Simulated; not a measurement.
Input file:

```
crystal:
  lattice:
    - [5.4941510587, 0.0, 0.0]
    - [-2.7470755293, 4.7580743891, 0.0]
    - [0.0, 0.0, 4.3317313455]
  atoms:
    - { symbol: Mn, position: [0.8510669797, 0.7021339595, 0.25], spin: 3.24 }
    - { symbol: Mn, position: [0.1489330203, 0.8510669797, 0.75], spin: 3.24 }
    - { symbol: Mn, position: [0.2978660405, 0.1489330203, 0.25], spin: 3.24 }
    - { symbol: Mn, position: [0.1489330203, 0.2978660405, 0.75], spin: 3.24 }
    - { symbol: Mn, position: [0.8510669797, 0.1489330203, 0.25], spin: 3.24 }
    - { symbol: Mn, position: [0.7021339595, 0.8510669797, 0.75], spin: 3.24 }
    - { symbol: Sn, position: [0.3333333333, 0.6666666667, 0.25], spin: -0.14 }
    - { symbol: Sn, position: [0.6666666667, 0.3333333333, 0.75], spin: -0.14 }
basis:
  ecutwfc: 420
kpoints:
  mp_grid: { grid: [6, 6, 8] }
hamiltonian:
  xc: pbe
scf:
  occupations: { method: gaussian, width: 0.1 }
output:
  forces: true
  stress: true
  eigenvalues: true
  populations: true
  write_density: true
  write_potential: true
  elf: true
  volumetric_format: npy
magnetization:
  spin_polarized: true
relax:
  adjacent_minimum: "off"
  f_tol: 0.01
  max_steps: 30
  cell: { stress_tol: 0.1, fix: [volume] }
```

Launched as:

```sh
dft run input.yaml --threads 2 --pin off --max-ram 5120MiB --backend cpu --events-out ev --progress --plain --runs-dir out
```

Below, planes, directions and counts refer to the conventional cell (a = 5.49 Å, b = 5.49 Å, c = 4.34 Å, α = 90.00°, β = 90.00°, γ = 120.00°).

The fields are those of the relaxed geometry.

Space group P6₃/mmc; changed on purpose from its base cell (volume × 0.94, shape and atoms relaxed); computed pressure about −3 GPa in this cell; the SCF solution may not be the lowest one; the program warned that another magnetic order may lie lower; spin-polarised.

All numbers below come from DFT PBE, scalar-relativistic, plane waves, PAW.

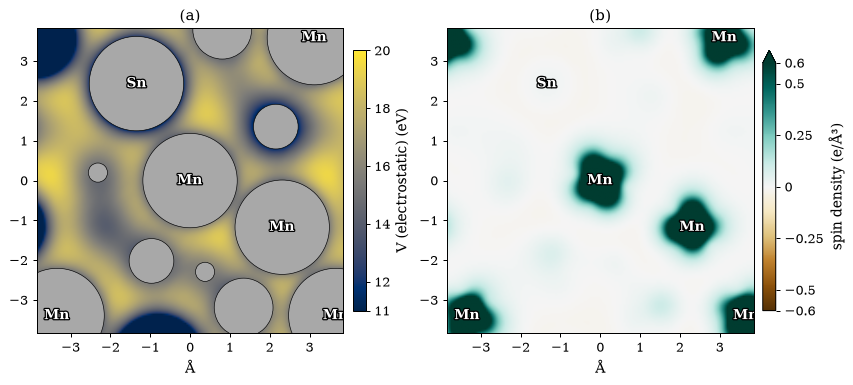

Mn3Sn. (a) electrostatic potential energy of an electron; (b) magnetisation density (up minus down) on the (111) plane of the conventional cell. Grey discs cover the atomic cores in the potential map.

> Interpret the plot.

- The section cuts through Mn and Sn sites.
- Atoms just off the plane (Mn, 0.9 Å away) can leave unmarked features too.
- The largest spin moments sit on Mn: +1.7 μB (×6) in one cell of 8 atoms, with smaller moments on Sn (up to −0.07 μB): parallel main moments (a ferromagnetic arrangement) in this solution. The cell of the calculation (8 atoms) carries 10.5 μB of net spin moment.
- Outside the cores the potential energy rises away from the atoms and is highest about 1.7 Å from the nearest atoms; its zero is arbitrary.

A run of the PBE fixed-volume relaxation behind this (8 atoms in its input) needed 1.7 min of wall time on 2 threads of Arm Neoverse V2, with a peak memory of 0.8 GiB. The host was shared, and the program was a development build.
